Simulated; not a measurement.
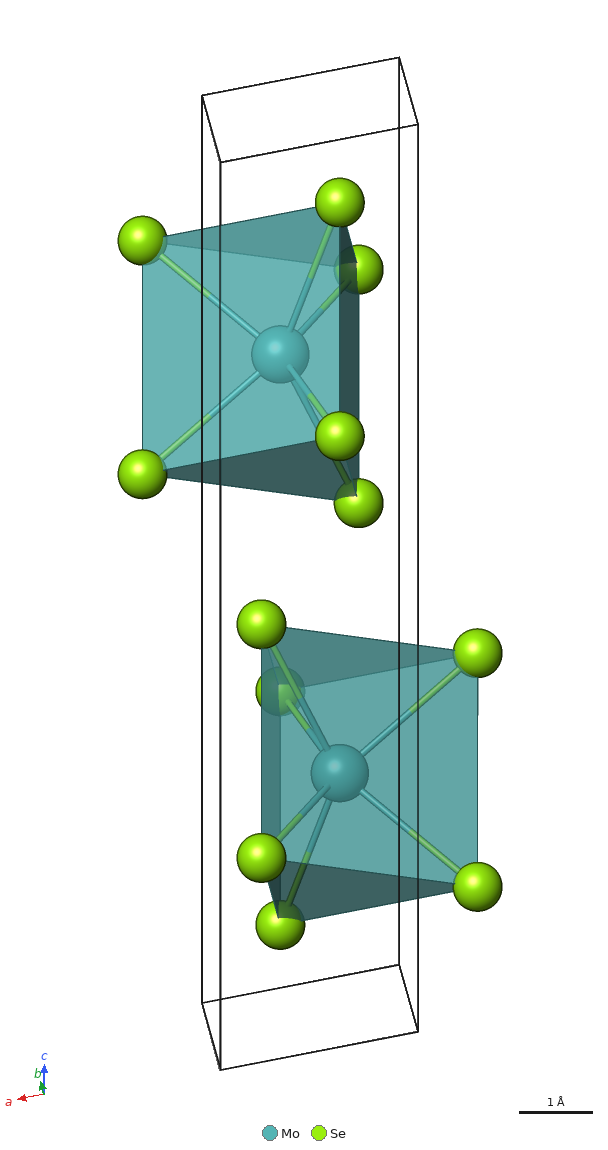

An orthographic polyhedral view of the structure, from a general direction. Thin lines show the conventional unit cell, with boundary atoms drawn in all their periodic places. A few atoms beyond the faces are included.

MoSe₂, space group P6_3/mmc (No. 194), a = 3.29 Å, b = 3.29 Å, c = 13.00 Å, α = 90.00°, β = 90.00°, γ = 120.00°.

Run with DFT PBE+D3(BJ), scalar-relativistic, plane waves, PAW and these settings: wavefunction cutoff 420 eV, the zone sampled with 12×12×2 points, Gaussian smearing of 0.02 eV, no spin polarisation.

Predict the gap.

Answer. A semiconductor at this level, with a gap of 0.88 eV on the k-mesh (the true edges may lie between mesh points, so the gap can be somewhat smaller).

It goes back to a structure based on an entry of the Crystallography Open Database. It was relaxed at fixed volume with DFT PBE+D3(BJ), scalar-relativistic, plane waves, PAW.

Run time: a run of the PBE+D3(BJ) fixed-volume relaxation behind this (6 atoms in its input) took 75 s on one thread of Intel Xeon Platinum 8259CL (Skylake/Cascade Lake), with a peak memory of 0.58 GiB. The host was shared with other jobs. The program was a development build.
